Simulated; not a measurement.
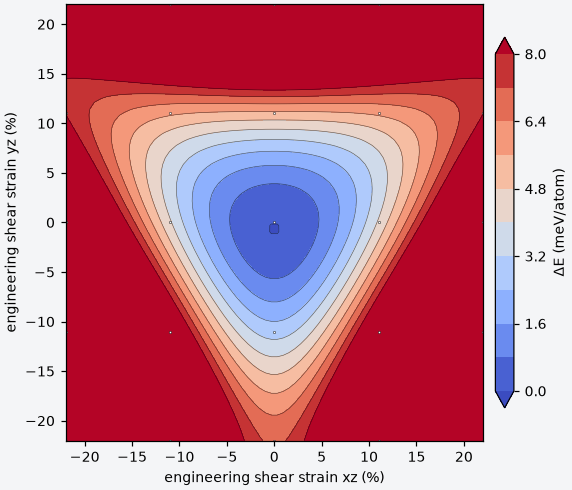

NiO₂ (P-3m1, No. 164; 3 atoms in the cell). 
- The energy is mapped over two homogeneous strains (x along [1 0 0], y along [1 2 0], z along [0 0 1] of the conventional cell).
- The first coordinate is: engineering shear strain xz; the second: engineering shear strain yz.
- Relaxed at each point: the atoms inside the fixed cell.
- The scan uses a 5 × 5 grid; 15 points were computed and 10 follow by symmetry.
- Points are written as (first, second).
- All energies are given in meV/atom relative to the lowest grid point.
- Level of theory: DFT LDA, scalar-relativistic, plane waves, PAW. Settings: cutoff 520 eV, k-mesh 12×12×6 in the order of the run's cell vectors, gaussian smearing 0.05 eV, no spin polarisation.

In the figure: filled contours, dots at the grid points, one colour for all values above the top of the scale. Between grid points the surface is interpolated.

Q: Where is the minimum, and how stiff is the crystal against these two strains (in GPa)?

A: The interpolated minimum is at 0.0 % and 0.0 %. Divided by the cell volume of 27.8 Å³, the second derivatives of the energy there are about 12 GPa along the first strain and 12 GPa along the second, with a cross term of about 0 GPa (relaxed ions). Round the minimum the contours are nearly round: the two directions are equally stiff and uncoupled.

The run behind this (3 atoms in its input) took 34 min of wall time on one thread of Arm Neoverse N1. Command: `dft run input.yaml --threads 1 --pin off --max-ram 2048MiB --backend cpu --events-out ev --progress --plain --runs-dir out`. The host was shared, and the program was a development build.
